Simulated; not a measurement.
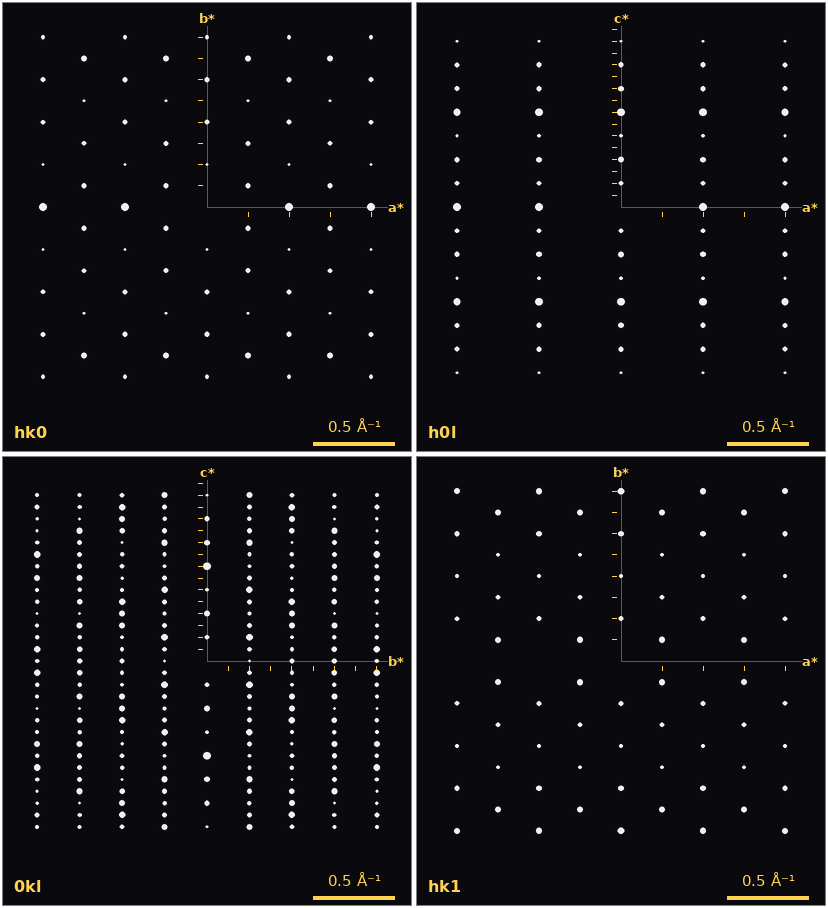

Simulated precession-type sections (neutrons; kinematic intensities, B = 0.5 Å²). The ticks mark integer indices of the conventional cell.

Question: Read the reciprocal cell and give the direct cell.

Answer: a* = 0.255, b* = 0.132, c* = 0.074 Å⁻¹; the cell is orthorhombic with a = 3.92 Å, b = 7.56 Å, c = 13.55 Å.

Question: List the systematic absences.

Answer: Reflections are present only under these conditions. hkl: h + k = 2n; hk0: h + k = 2n; h0l: h = 2n, l = 2n; 0kl: k = 2n; h00: h = 2n; 0k0: k = 2n; 00l: l = 2n. The lattice is C-centred (C).

Question: Which space groups fit?

Answer: The intensities have Laue symmetry mmm (the hk0 layer shows 2mm, hk1 shows 2mm). With these conditions the candidates are Cmc2_1 (No. 36), C2cm (No. 40), Cmcm (No. 63) (symbols for these axes; some are non-standard settings). Diffraction geometry alone does not choose among them; the structure has Cmc2_1. The compound is CrI2. Structure: the input geometry of an electronic-structure calculation (not necessarily at equilibrium).

Run time: the calculation behind this (6 atoms in its input) took 37 s of wall time on 2 threads (processor not recorded). The program was a development build.
